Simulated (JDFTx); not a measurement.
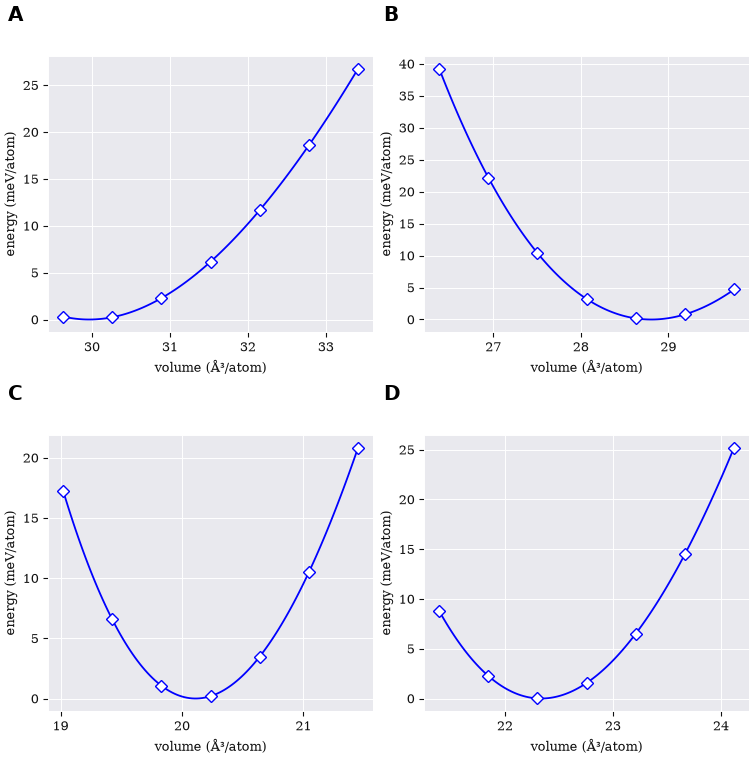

Each panel shows the energy against volume for one of these solids: GaP, P6_3mc (No. 186); HgSe, F-43m (No. 216); TlBr, Pm-3m (No. 221); ZnSe, F-43m (No. 216).

Calculation (JDFTx 1.7.0 (patched build)): plane-wave DFT, no spin polarisation; energies at scaled volumes of the given cell, shape and fractions fixed, counted from the fit's minimum, third-order Birch-Murnaghan fit. Level: PBEsol.

Which panel belongs to which solid?

Answer. A is TlBr (energy from 0.25 meV/atom to 26.77 meV/atom, V0 29.96 Å³/atom, B0 27.1 GPa); B is HgSe (energy from 0.18 meV/atom to 39.25 meV/atom, V0 28.8 Å³/atom, B0 51.7 GPa); C is GaP (energy from 0.20 meV/atom to 20.84 meV/atom, V0 20.11 Å³/atom, B0 84.4 GPa); D is ZnSe (energy from 0.01 meV/atom to 25.21 meV/atom, V0 22.34 Å³/atom, B0 65.2 GPa).

For GaP, limits of the calculation: the atomic fractions, and in a volume scan the shape, are frozen while scaling, which makes layered, chain and framework solids too stiff.

For HgSe, limits of the calculation: spin-orbit coupling left out, heavy elements.

For TlBr, limits of the calculation: spin-orbit coupling left out, heavy elements.
